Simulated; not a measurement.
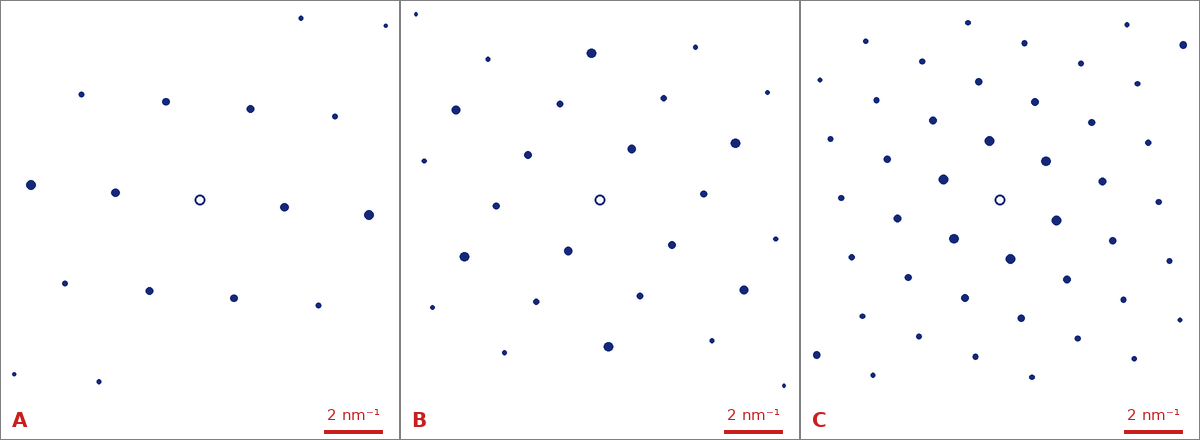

The patterns are kinematic simulations for 300 kV electrons (no multiple scattering; isotropic B = 0.5 Å²).

All three come from Si, space group Im-3m (No. 229), a = 6.733 Å. Structure: coordinates from a relaxation with the program, DFT PBE, scalar-relativistic, plane waves, PAW.

```
Si
1.0
     6.73300    0.00000    0.00000
     0.00000    6.73300    0.00000
     0.00000    0.00000    6.73300
Si
12
Cartesian
  0.0000 3.3665 1.6833
  0.0000 1.6833 3.3665
  1.6833 3.3665 0.0000
  3.3665 1.6833 0.0000
  3.3665 0.0000 1.6833
  1.6833 0.0000 3.3665
  3.3665 0.0000 5.0498
  3.3665 5.0498 0.0000
  5.0498 0.0000 3.3665
  0.0000 5.0498 3.3665
  0.0000 3.3665 5.0498
  5.0498 3.3665 0.0000
```

> Assign the zone axes [110], [111], [210] to A, B and C.

A is [210]: centred rectangular net of 0 0 2 at d = 3.37 Å and 1 -2 1 at d = 2.75 Å, at 65.9°. B is [110]: rectangular net of 1 -1 0 at d = 4.76 Å and 0 0 2 at d = 3.37 Å, at 90.0°. C is [111]: hexagonal net of -1 1 0 at d = 4.76 Å and -1 0 1 at d = 4.76 Å, at 60.0°.

The PBE cell relaxation behind this (6 atoms in its input) needed 7.4 s of wall time on one thread (processor not recorded). The program was a development build.
